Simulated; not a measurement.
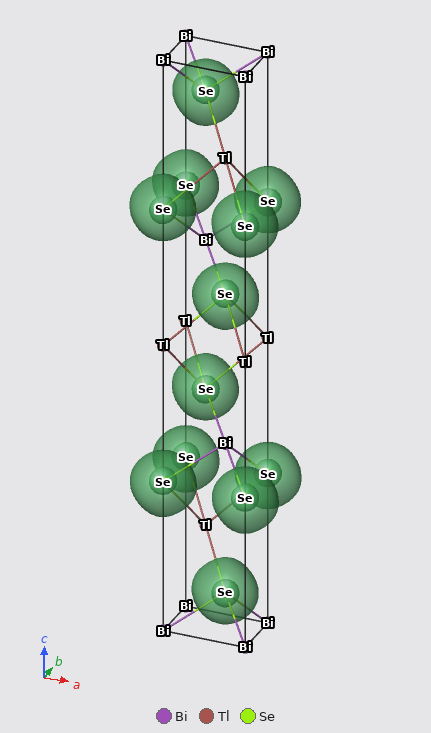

The picture shows: TlBiSe$_{2}$. Isosurface of the ELF at 0.65 (green), seen slightly off an axis. Only the valence region is drawn (cores and ρ < 0.01 e/Å³ removed). Sticks mark near contacts.

Space group R-3m; a structure from a database of computed crystals, not necessarily the ambient phase; computed pressure about −3 GPa in this cell.

The calculation used an electronic-structure code, Kohn-Sham DFT of a periodic cell, LDA, built-in PAW.

Core electrons are frozen (PAW), and the valence fields are smoothed inside the atomic spheres.

Question: Where are the electrons localised?

Answer: At this value the surface marks out six regions wrapped around Se (the valence shell of each), counted in one cell of 12 atoms. Regions shared between cells count once. Along the contacts the grid gives the following. Bi–Se (2.97 Å): the ELF is about 0.40 at the midpoint. Tl–Se (3.28 Å): the ELF is about 0.15 at the midpoint.

Time and hardware: a run of the LDA single point behind this (4 atoms in its input) took 9.1 s of wall time on one thread of Intel Xeon at 2.3 GHz, with a peak memory of 0.49 GiB. The host was shared, and the program was a development build.
